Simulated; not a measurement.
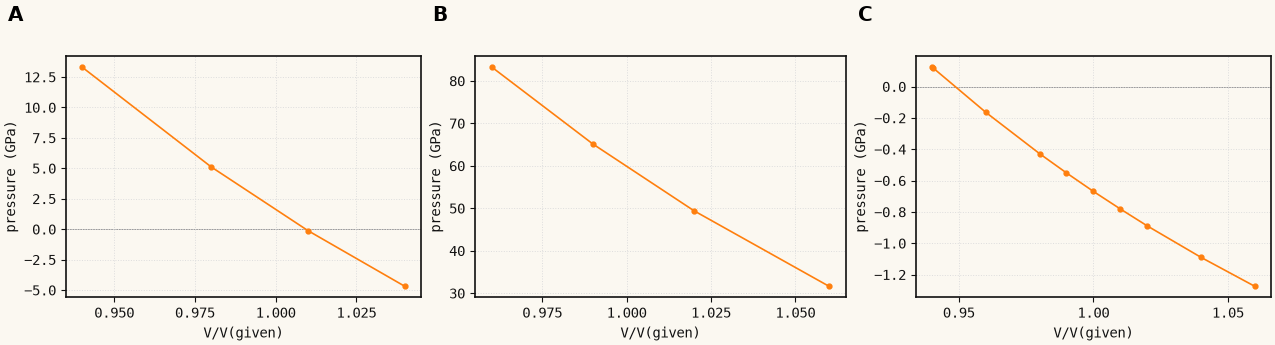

Each panel shows the pressure against V/V(given) for one of these solids: C, R-3m (No. 166), 14.6 Å³/atom; Li, P6_3/mmc (No. 194), 21.3 Å³/atom; TaN, P6_3/mmc (No. 194), 9.9 Å³/atom.

Method: periodic Kohn-Sham DFT of a crystal at fixed atoms, scaled to the stated factor times the given cell; pressure positive in compression, energy less spherical unpolarised free atoms. Level: PBE.

Which panel belongs to which solid?

Answer. A is C (pressure from −4.7 GPa to 13.3 GPa); B is TaN (pressure from 31.6 GPa to 83.3 GPa); C is Li (pressure from −1.275 GPa to 0.125 GPa).

For C, limits of the calculation: no gap: field gradients move with the k mesh; the atomic fractions, and in a volume scan the shape, are frozen while scaling, which makes layered, chain and framework solids too stiff.

For Li, limits of the calculation: the atomic fractions, and in a volume scan the shape, are frozen while scaling, which makes layered, chain and framework solids too stiff.

For TaN, limits of the calculation: field gradient without spin-orbit coupling on heavy atoms; no gap: field gradients move with the k mesh; no spin-orbit coupling on heavy atoms; the volumes run don't bracket the minimum of the energy, so any equilibrium value is extrapolated; the atomic fractions, and in a volume scan the shape, are frozen while scaling, which makes layered, chain and framework solids too stiff.

Cost: 18 timed runs behind this (inputs of 2 to 4 atoms) needed 1.8 to 94 s of wall time each (median 2.5 s), on one thread of Arm Neoverse V1 or Arm Neoverse V2. Launch command of the longest: `dft run input.yaml --threads 1 --pin off --max-ram 4096MiB --backend cpu --events-out ev --progress --plain --runs-dir out`. The hosts were shared, so the times are rough. The program was a development build.
